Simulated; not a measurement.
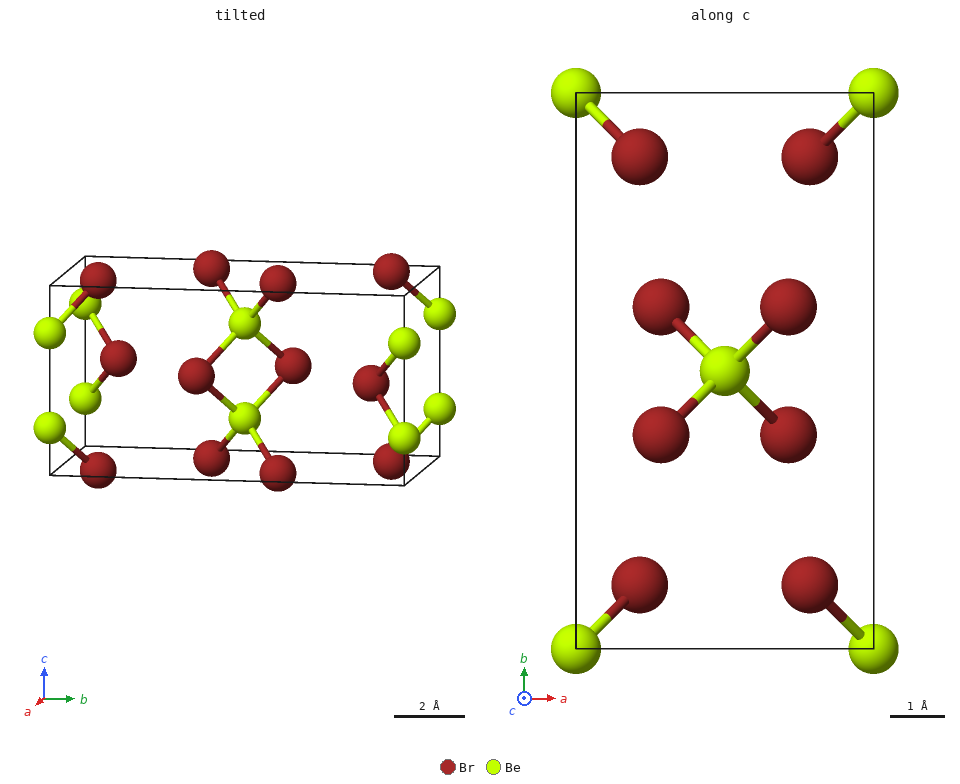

The crystal in a ball-and-stick representation, seen slightly off an axis and along the c axis. Atoms at the boundary of the conventional unit cell (the box) are drawn once for each face, edge or corner they touch. Cell: a = 5.58 Å, b = 10.42 Å, c = 5.55 Å, α = 90.00°, β = 90.00°, γ = 90.00°.

Note that this is a structure as deposited in the Crystallography Open Database, scaled to 100.4 % of the listed volume, and that it hasn't been relaxed. The program was used for an electronic-structure calculation on it.

In words:

Answer. It has the composition BeBr$_{2}$. The symmetry is that of Ibam (No. 72), on a body-centred orthorhombic lattice. Atoms per cell: 12 (4 Be, 8 Br). The coordination shell of Br holds two Be in a bent arrangement at about 2.2 Å. Each Be atom has four Br in a distorted tetrahedral arrangement at about 2.2 Å around it. The bonds build BeBr2 chains along [001].

Results below were computed with DFT, PAW plane waves, PBE; the settings were wavefunction cutoff 420 eV, k-points about 0.26 Å⁻¹ apart, Fermi-Dirac smearing of 0.1 eV, no spin polarisation.

What is the band gap, if any?

Answer. An insulator at this level, with a gap of 5.34 eV on the k-mesh.

Give the Bader charge of each element.

Answer. Be +1.64 e; Br -0.82 e.

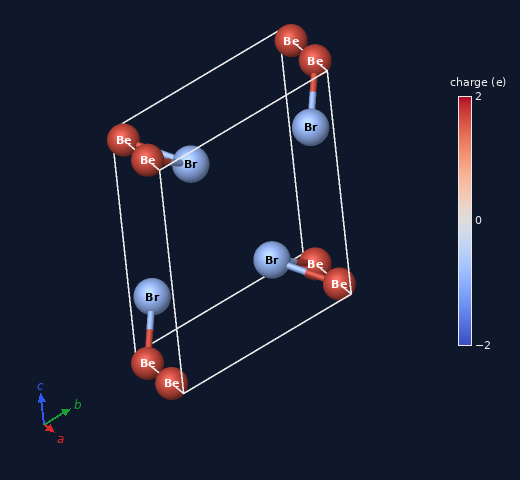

The atoms coloured by those charges. The run's cell of 6 atoms is drawn, so axes and origin can differ from the first picture.

Is this an equilibrium geometry for the method given?

Answer. No. The largest force is 0.03 eV/Å. The pressure is 1.2 GPa, so the cell would expand.

Run time: the run behind this (6 atoms in its input) took 1.7 min (wall time) on one thread (processor not recorded). Command: `dft run input.yaml --threads 1 --pin off --max-ram 2560MiB --backend cpu --events-out ev --progress --plain --runs-dir out`. The program was a development build.
